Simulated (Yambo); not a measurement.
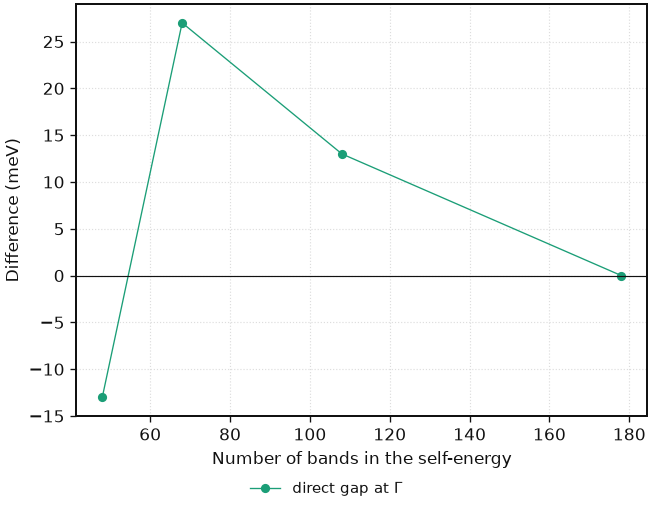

G0W0 gaps of wurtzite GaAs, space group P6_3mc (No. 186), 4 atoms in the cell (a = 3.994 Å, c = 6.586 Å (hexagonal axes)) as the number of bands in the self-energy is raised, all else fixed. The plot shows differences from the last run. Method: PBE, PseudoDojo 0.4.1 SR PBE standard, no spin polarisation, no spin-orbit coupling, 3×3×4 k mesh, 1143 eV cutoff, fixed occupations (Yambo 5.3.0); in the last run, G0W0 with frequency dependence of W plasmon pole, bands in the response 178, bands in the self-energy 178, cutoff of the response matrix 6 Ry and cutoff of exchange and Vxc 84 Ry.

How well are these gaps converged with the number of bands in the self-energy?

Answer. The direct gap at Γ starts −13 meV from the last run and still moves by 13 meV in the last step, from 108 to 178. This holds at the response cutoff of these runs; a larger one needs more bands. The approach isn't monotonic.

| number of bands in the self-energy | direct gap at Γ (eV) |
| --- | --- |
| 48 | 1.314 |
| 68 | 1.354 |
| 108 | 1.340 |
| 178 | 1.327 |

The k mesh is coarse (spacing up to 0.61 Å⁻¹), so the values aren't converged. The potentials hold a filled d shell without the s and p states of that shell, which can shift GW and Hartree-Fock gaps by tenths of an eV. Spin-orbit coupling is left out, which matters for As. The usual form of GaAs is zincblende. The settings that aren't varied aren't converged either.

Run times: 4 timed runs behind this (inputs of 4 atoms) took 21 s to 10 min of wall time each, on one thread of Arm Neoverse V2. The hosts were shared with other jobs. The ground-state runs before Yambo's aren't counted.
